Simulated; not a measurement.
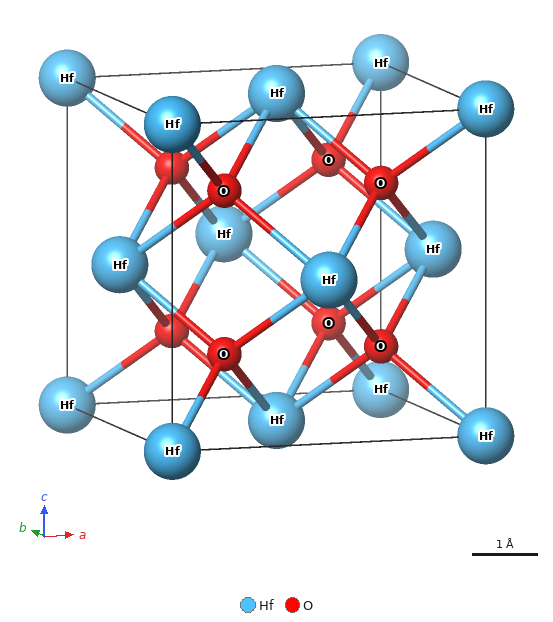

Fig. 1: The starting structure (ball-and-stick view of the cell 4 times as large as that of the calculation, set on its symmetry axes, seen slightly off an axis). An atom can appear more than once, as a periodic image. Near neighbours in the periodic cell (some may lie outside the picture): Hf has 8 O at 2.21 Å; O has 4 Hf at 2.21 Å.

**Geometry relaxation, with input and output: HfO2**

- system: HfO2 (Fm-3m, 3 atoms in the cell)
- method: DFT PBE, scalar-relativistic, plane waves, PAW, no spin polarisation

The structure comes from a database or a generator, so it may or may not be a known phase.

Input file:
```yaml
crystal:
  lattice:
    - [0.0, 2.5488057759, 2.5488057759]
    - [2.5488057759, 0.0, 2.5488057759]
    - [2.5488057759, 2.5488057759, 0.0]
  atoms:
    - { symbol: Hf, position: [0.0, 0.0, 0.0] }
    - { symbol: O, position: [0.25, 0.25, 0.25] }
    - { symbol: O, position: [0.75, 0.75, 0.75] }
basis:
  ecutwfc: 420
kpoints:
  mp_grid: { grid: [8, 8, 8] }
hamiltonian:
  xc: pbe
scf:
  occupations: { method: fixed }
output:
  forces: true
  stress: true
  eigenvalues: true
  write_density: true
  write_potential: true
  elf: true
  volumetric_format: npy
relax:
  adjacent_minimum: "off"
  f_tol: 0.001
  max_steps: 60
  cell: { stress_tol: 0.01 }
```

Hardware: 1 thread of Intel Xeon @ 2.50GHz (Skylake/Cascade Lake), 189 GiB of memory available, shared host.

Launch command:
```bash
dft run input.yaml --threads 1 --pin off --max-ram 2560MiB --backend cpu --events-out ev --progress --plain --runs-dir out
```

The program's output:
```
Engine: dft, x86_64-unknown-linux-gnu
Pseudopotentials: kind: paw
Pseudopotential: Hf, paw, valence charge 26, recommended cutoff 420 eV (normal), Hf.paw
Pseudopotential: O, paw, valence charge 6, recommended cutoff 420 eV (normal), O.paw
Functional definition: PBE
  parameter kappa = 0.804
  parameter beta = 0.06672455060314922
  exchange = pbe_x(kappa = kappa, mu = beta*pi^2/3)
  correlation = pbe_c(beta = beta)
Crystal: 3 atoms, lattice volume = 33.116 Å³
Basis set: ecut = 420 eV, 645 PW (Γ), exchange–correlation on 50×50×50 points (8 copies of the dense FFT grid, shifted against one another)
Bands: 23, of which v1, the nominal top of the filled ones, is band 19 counted from 1 (18 counted from 0)
Symmetry: 48 space group operations
Space group: Fm-3m (ITA 225), of the structure as read, at distance tolerance 3.2e-5 Å
k-points: 29 of 512
Non-local potential: Hf, projectors of the file, l = 0: 3, l = 1: 2, l = 2: 2, l = 3: 3
Non-local potential: O, projectors of the file, l = 0: 2, l = 1: 2, l = 2: 1
PAW form: soft (Blöchl's): semilocal exchange-correlation on the pseudo side does not see the compensation charge
PAW one-centre angular grid: Hf, 590 points (default); XC on 64 Gauss nodes
PAW one-centre angular grid: O, 110 points (default); XC on 64 Gauss nodes
Initial density: superposition of atomic densities (neutral atoms: chi_scale 0, normalization atom), corrected by the library's trained network
Initial wavefunctions: pseudopotential atomic-orbital guess
Functional: x = pbe(κ = 0.804, μ = 0.2195149727645171), c = pbe(β = 0.06672455060314922)
SCF iter   1: F=—  HF=-16861.409001 eV  |F-HF|=—  |Δ(HF+E_count)|=         —  Δρ=2.42e-3  dr2=1.38e-3  ethr=1.77e-3  ⟨swp⟩=4.0  Hψ=2186  notcnv=0  defer=57
preconditioner: auto → none  [insulator: Δε(μ)=3.764 eV  Ē_g=18.198 eV  n_scr=14 (ndim 8)  ℏωp=38.7 eV  f_vac=0.064  ε∞_Penn≈5.5]
SCF iter   2: F=—  HF=-16861.409938 eV  |F-HF|=—  |Δ(HF+E_count)|=   9.38e-4  Δρ=1.82e-3  dr2=7.76e-4  ethr=3.64e-6  ⟨swp⟩=2.0  Hψ=1441  notcnv=0  defer=58
SCF iter   3: F=—  HF=-16861.409845 eV  |F-HF|=—  |Δ(HF+E_count)|=   9.36e-5  Δρ=6.87e-4  dr2=5.97e-5  ethr=2.04e-6  ⟨swp⟩=2.0  Hψ=1042  notcnv=0  defer=58
SCF iter   4: F=—  HF=-16861.410124 eV  |F-HF|=—  |Δ(HF+E_count)|=   2.79e-4  Δρ=1.08e-4  dr2=3.23e-6  ethr=1.57e-7  ⟨swp⟩=2.0  Hψ=1238  notcnv=0  defer=53
SCF iter   5: F=—  HF=-16861.410123 eV  |F-HF|=—  |Δ(HF+E_count)|=   6.10e-7  Δρ=5.41e-5  dr2=6.51e-7  ethr=8.49e-9  ⟨swp⟩=2.0  Hψ=1024  notcnv=0  defer=53
SCF iter   6: F=-16861.410123 eV  HF=-16861.410123 eV  |F-HF|=3.38e-8  |Δ(HF+E_count)|=   1.02e-7  Δρ=2.32e-5  dr2=9.46e-8  ethr=2.63e-10  ⟨swp⟩=9.4  Hψ=5339  notcnv=0
SCF 1 converged in 6 iterations: F = -16861.410123 eV  dr2 = 9.46e-8
  greatest PAW one-centre occupation: 0.999 electrons in one spin orbital (limit 2), on the Hf atom at site 0 (counted from 0), in its partial waves of l = 3
relax step   1: F+E_penalty+E_count = -16861.41012326 eV  Δ(F+E_penalty+E_count) = +0.000e0 eV  max|allowed force component| = 2.313e-18 eV/Å  Δτ_max = 0.0000 Å  P = -0.005 GPa  Ω = 33.116 Å³  (6 SCF iters, dr2 threshold 1.00e-7 eV, accepted)
Initial density: handed on by an earlier stage of this run
Initial wavefunctions: pseudopotential atomic-orbital guess (no wavefunctions were taken with the density)
iter 1 solved again at ethr=3.65e-8 eV; its pass at ethr=3.10e-3 eV (dr2=1.39e-5 eV) is discarded
SCF iter   1: F=—  HF=-16861.410018 eV  |F-HF|=—  |Δ(HF+E_count)|=         —  Δρ=2.09e-5  dr2=6.52e-8  ethr=3.65e-8  ⟨swp⟩=3.3  Hψ=4164  notcnv=0  defer=58
preconditioner: auto → none  [insulator: Δε(μ)=3.746 eV  Ē_g=18.203 eV  n_scr=14 (ndim 8)  ℏωp=38.7 eV  f_vac=0.071  ε∞_Penn≈5.5]
SCF iter   2: F=—  HF=-16861.410123 eV  |F-HF|=—  |Δ(HF+E_count)|=   1.05e-4  Δρ=9.99e-6  dr2=1.34e-8  ethr=1.72e-10  ⟨swp⟩=2.2  Hψ=1240  notcnv=0  defer=54
SCF iter   3: F=—  HF=-16861.410123 eV  |F-HF|=—  |Δ(HF+E_count)|=   7.69e-9  Δρ=4.06e-6  dr2=2.96e-9  ethr=3.53e-11  ⟨swp⟩=2.0  Hψ=955  notcnv=0  defer=54
SCF iter   4: F=—  HF=-16861.410123 eV  |F-HF|=—  |Δ(HF+E_count)|=  4.51e-10  Δρ=1.36e-6  dr2=6.20e-10  ethr=7.79e-12  ⟨swp⟩=2.0  Hψ=1101  notcnv=0  defer=54
SCF iter   5: F=—  HF=-16861.410123 eV  |F-HF|=—  |Δ(HF+E_count)|=  6.91e-11  Δρ=3.09e-7  dr2=1.49e-11  ethr=1.63e-12  ⟨swp⟩=2.8  Hψ=1175  notcnv=0  defer=54
SCF iter   6: F=—  HF=-16861.410123 eV  |F-HF|=—  |Δ(HF+E_count)|=  3.64e-11  Δρ=1.73e-7  dr2=7.26e-12  ethr=1.00e-12  ⟨swp⟩=1.3  Hψ=676  notcnv=0  defer=54
SCF iter   7: F=-16861.410123 eV  HF=-16861.410123 eV  |F-HF|=3.64e-12  |Δ(HF+E_count)|=  7.28e-12  Δρ=3.22e-8  dr2=3.27e-13  ethr=1.00e-12  ⟨swp⟩=7.0  Hψ=3554  notcnv=0
SCF 2 converged in 7 iterations: F = -16861.410123 eV  dr2 = 3.27e-13
relax step   2: F+E_penalty+E_count = -16861.41012330 eV  Δ(F+E_penalty+E_count) = -3.430e-8 eV  max|allowed force component| = 2.120e-18 eV/Å  Δτ_max = 0.0000 Å  P = -0.004 GPa  Ω = 33.116 Å³  stress off target by 4.02e-3 GPa  SCF on the basis re-selected at this cell (its energy is not comparable with the rows above)  (7 SCF iters)
```

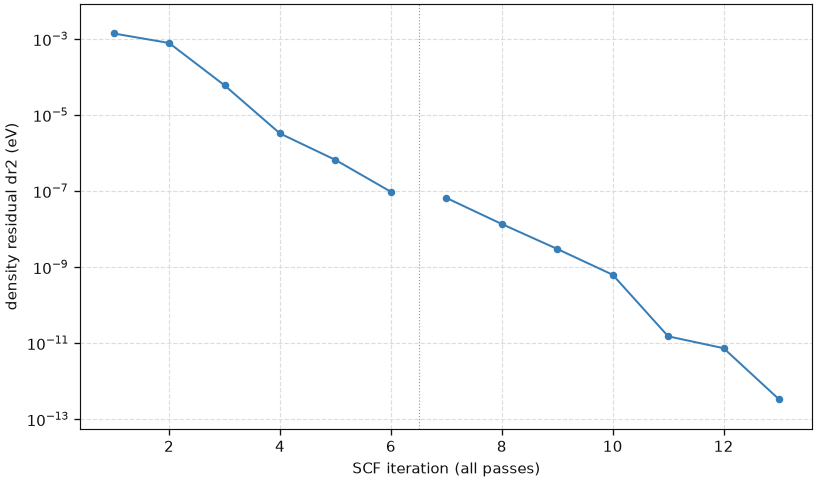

Fig. 2: Convergence of the self-consistent field: density residual dr2 against the SCF iteration. The dotted lines part the SCF passes of the relaxation: geometry steps, rejected trials and re-solves on a re-selected basis. The passes take 6 and 7 iterations.

```
basis re-selected at this cell: Δ(F+E_penalty+E_count) = -3.430e-8 eV, ΔP = +0.001 GPa vs the last step (what re-selecting the basis moved, of the pressure what is left beyond the Pulay correction that the steps carried, after the strain that the cell walked since its last selection, with what the two solves' SCF thresholds leave and, on support functions, any second-order correction that the steps lacked; it is no measure of the basis error at this ecutwfc). This SCF's stress stands 4.02e-3 GPa from its target on what of the cell is left free (relax.cell.stress_tol is 1.00e-2 GPa) and its largest allowed force component is 2.12e-18 eV/Å (relax.f_tol is 1.00e-3 eV/Å): within both
SCF converged after 7 iterations
Free energy (F): -16861.410123 eV
Harris-Foulkes:  -16861.410123 eV  (|F-HF|=3.64e-12)
Internal energy: -16861.410123 eV  (E = F + TS)
E sigma→0 (E₀):  -16861.410123 eV
Fermi energy:    15.729107 eV
--- Per-component energies (eV) ---
  E_band       = 40.213184
  E_kinetic    = 770.766924
  E_local      = -5782.485141  (includes V_loc(G=0)·N_el)
  E_nonlocal   = -1147.453578
  E_hartree    = 2649.094917
  E_xc         = -447.581137
  E_vxc        = -454.596095  (∫ρ·V_xc dr)
  E_paw        = -7242.404182  (= ΣΔE_a)
  E_vpaw       = 1355.786225  (= ΣTr[D̂ρ^β])
  E_aug_tail   = 0.005008  (compensation charges beyond the density's cutoff)
  E_ewald      = -5661.352934
  E_smearing   = -0.000000  (= −TS)
  E_closure    = 0.000000  (closes the sum)
  Σ components = -16861.410123   (vs F -16861.410123, Δ=0.00e0)
--- Forces (eV/Å), atoms counted from 1 ---
  atom   1  Hf    -0.00000000     0.00000000     0.00000000
  atom   2  O     -0.00000000     0.00000000     0.00000000
  atom   3  O      0.00000000    -0.00000000     0.00000000
  max |Σ_I F_I| component: 2.31e-18 eV/Å
--- Stress (GPa, compression-positive) ---
       -0.004019       0.000000       0.000000
       -0.000000      -0.004019       0.000000
       -0.000000      -0.000000      -0.004019
  P = ⅓ Tr σ = -0.0040 GPa (-0.040 kbar)
--- Band table (eV; the first three rows and the last of 29) ---
  k-point 0: bands = ["-45.3804", "-13.9102", "-13.9102", "-13.9102", "-2.9438", "-0.1624", "4.7229", "4.7229", "4.7229", "4.7862", "4.7862", "4.7862", "4.9859", "10.4370", "10.4370", "10.4370", "15.1182", "15.1182", "15.1182", "19.5753", "19.5753", "21.3859", "25.9622"]
  k-point 1: bands = ["-45.3785", "-13.9741", "-13.9171", "-13.9171", "-2.7455", "-0.2995", "4.7259", "4.7259", "4.7267", "4.7809", "4.7809", "4.7864", "4.9425", "10.5876", "10.5876", "10.8541", "14.6590", "14.8394", "14.8394", "19.8531", "19.8531", "21.9972", "25.2874"]
  k-point 2: bands = ["-45.3739", "-14.1228", "-13.9340", "-13.9340", "-2.2743", "-0.5838", "4.7320", "4.7320", "4.7385", "4.7705", "4.7705", "4.7867", "4.8649", "10.9575", "10.9575", "11.8177", "13.7488", "14.3257", "14.3257", "20.2700", "20.2700", "22.6529", "24.7781"]
  k-point 28: bands = ["-45.3632", "-14.1893", "-14.1893", "-14.0292", "-1.0694", "-1.0694", "4.7490", "4.7508", "4.7516", "4.7562", "4.7562", "4.7768", "4.7768", "10.4951", "10.7062", "13.1738", "13.1738", "14.3142", "15.5248", "20.4832", "20.8153", "22.6738", "22.6738"]
--- Relaxed structure (1 steps of the walk, 1 accepted, 1 SCFs on fresh bases) ---
  F+E_penalty+E_count = -16861.41012330 eV   max|allowed force component| = 2.120e-18 eV/Å   (the final SCF, on the basis selected at the relaxed cell)
  cell:  # Å, volume = 33.1162 Å³
    - [0.0, 2.5488057759, 2.5488057759]
    - [2.5488057759, 0.0, 2.5488057759]
    - [2.5488057759, 2.5488057759, 0.0]
  atoms:
    - { symbol: Hf, position: [0.0, 0.0, 0.0] }
    - { symbol: O, position: [0.25, 0.25, 0.25] }
    - { symbol: O, position: [0.75, 0.75, 0.75] }
```

Trajectory as extended XYZ (Å, eV, eV/Å), 2 frames, from step=1 to step=2:
```
3
Lattice="0.0000 2.5488 2.5488 2.5488 0.0000 2.5488 2.5488 2.5488 0.0000" Properties=species:S:1:pos:R:3:forces:R:3 step=1 energy=-16861.41012 pressure_GPa=-0.01
Hf    0.0000    0.0000    0.0000    0.0000   0.0000   0.0000
O     1.2744    1.2744    1.2744    0.0000   0.0000   0.0000
O     3.8232    3.8232    3.8232    0.0000   0.0000   0.0000
3
Lattice="0.0000 2.5488 2.5488 2.5488 0.0000 2.5488 2.5488 2.5488 0.0000" Properties=species:S:1:pos:R:3:forces:R:3 step=2 energy=-16861.41012 pressure_GPa=-0.00
Hf    0.0000    0.0000    0.0000    0.0000   0.0000   0.0000
O     1.2744    1.2744    1.2744    0.0000   0.0000   0.0000
O     3.8232    3.8232    3.8232    0.0000   0.0000   0.0000
```

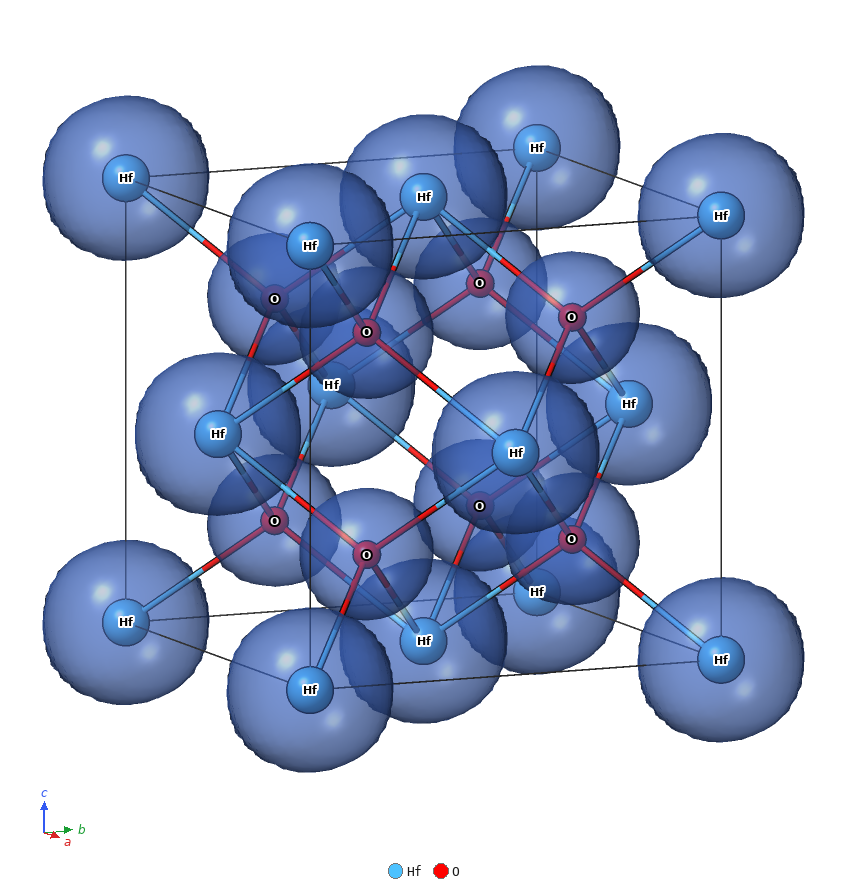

Fig. 3: Isosurface of the valence pseudo-density at 1 e/Å³ (blue), seen at an oblique angle. Sticks mark near contacts. The outline is the cell set on symmetry axes. At this value the density breaks into separate islands; it holds about 80 % of the electrons treated as valence (semicore included). It is pinched off along the Hf–O (2.21 Å) contacts. On the grid the lowest density along these lines, outside the cores, is 0.53 e/Å³ (Hf–O, 2.21 Å). The plotted fields are those of the smooth pseudo-waves, so they aren't physical inside the PAW spheres.

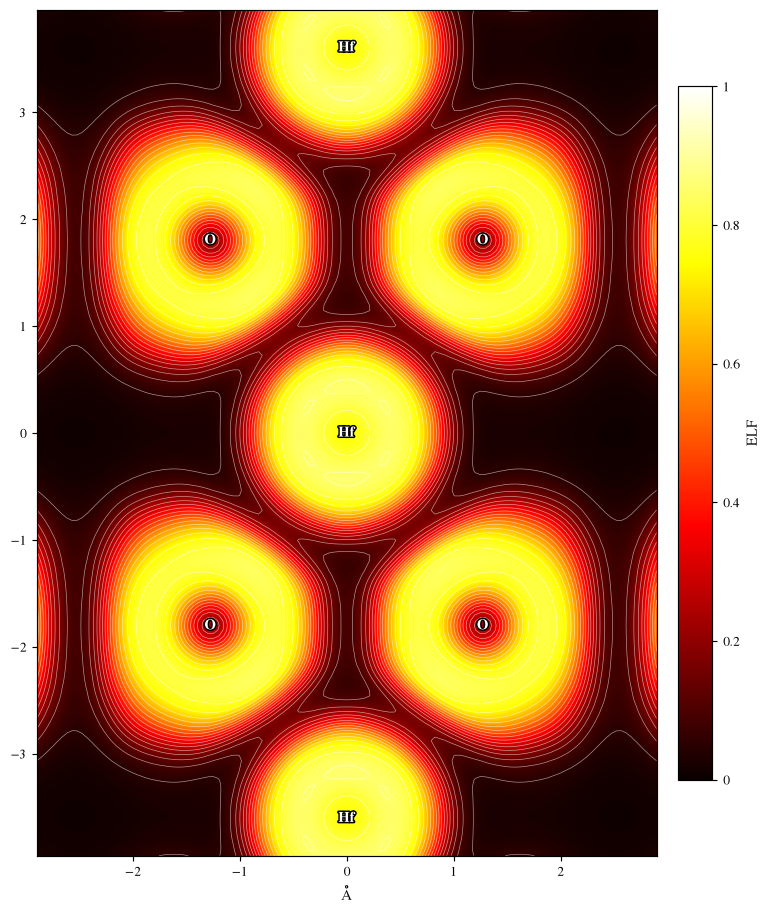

Fig. 4: Electron localisation function on the (011) plane of the conventional cell. The section cuts through Hf and O sites. Hf–O (2.21 Å): the ELF peaks at about 0.85 in the valence shell of O, 0.6 Å from its nucleus, and drops to about 0.15 between the two atoms. The strong features right at Hf lie inside the PAW spheres (semicore, d or f shells) and say nothing about bonding.

Results in brief:

| quantity | value |
| --- | --- |
| outcome | converged |
| space group (tolerance 0.01 Å) | Fm-3m (225) |
| electrons treated | 38 |
| free energy | −16861.4101 eV |
| Fermi energy | 15.729 eV |
| gap on the k-point mesh | 3.75 eV |
| pressure | 0.00 GPa |
| final volume | 33.12 Å³ |
| largest force (length of the vector) at the end | under 0.001 eV/Å |
| final cell | a = 3.605 Å, b = 3.605 Å, c = 3.605 Å, α = 60.00°, β = 60.00°, γ = 60.00° |
| wall time | 6.8 s |
| peak memory | 0.34 GiB |

Spin–orbit coupling is left out, which matters for Hf.
